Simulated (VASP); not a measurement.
System: BaTiO3, space group R3m, 5 atoms in the primitive cell. The cell is scaled at fixed shape and fractional positions. At 12.43 Å³/atom, a = 5.598 Å, c = 6.871 Å (hexagonal axes). Computed with VASP: LDA, VASP PAW LDA potentials, release 64 (Ba_sv, Ti_sv, O), no spin polarisation, no spin-orbit coupling, 6×6×6 k mesh, 520 eV cutoff, Gaussian smearing of 0.02 eV.

At 12.43 Å³/atom the lowest conduction levels at the points plotted lie 2.08 eV (Γ), 2.26 eV (L), 3.81 eV (F) and 4.42 eV (Z) above the valence top at Z.

How does each level move from 11.93 Å³/atom to 12.93 Å³/atom?

Answer. Γ falls by 0.17 eV, L falls by 0.22 eV, F falls by 0.43 eV and Z falls by 0.51 eV. Straight lines against ln V have slopes of −2.2 eV at Γ, −2.7 eV at L, −5.3 eV at F and −6.4 eV at Z. The lowest is the one at Γ, over the whole range, so among these points the gap stays indirect.

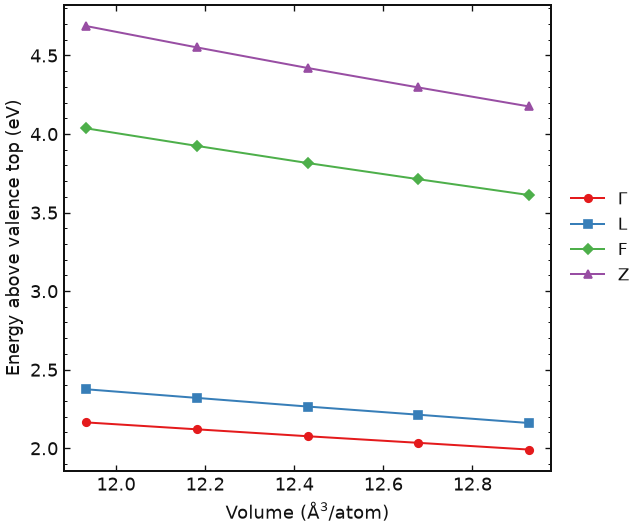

Lowest conduction level at each named k point, counted from the valence-band top at Z. In reduced coordinates of the cell that was run, L is (0.5, 0, 0), F is (0.5, 0.5, 0) and Z is (0.5, 0.5, 0.5).

| volume | Γ (eV) | L (eV) | F (eV) | Z (eV) | pressure (GPa) |
| --- | --- | --- | --- | --- | --- |
| 11.93 Å³/atom | 2.16 | 2.38 | 4.04 | 4.69 | 8.8 |
| 12.18 Å³/atom | 2.12 | 2.32 | 3.92 | 4.55 | 4.3 |
| 12.43 Å³/atom | 2.08 | 2.26 | 3.81 | 4.42 | 0.3 |
| 12.68 Å³/atom | 2.03 | 2.21 | 3.71 | 4.30 | −3.4 |
| 12.93 Å³/atom | 1.99 | 2.16 | 3.61 | 4.18 | −6.6 |

LDA, GGA and most meta-GGA functionals understate gaps.

Run times: 5 timed runs behind this (LDA equation of state; inputs of 5 atoms) needed 32 to 38 s of wall time each (median 34 s), on 2 MPI ranks of Intel Xeon Platinum 8259CL (Skylake/Cascade Lake). Launch command: `mpirun -np 2 vasp_std > vasp.out`. The hosts were shared with other jobs.
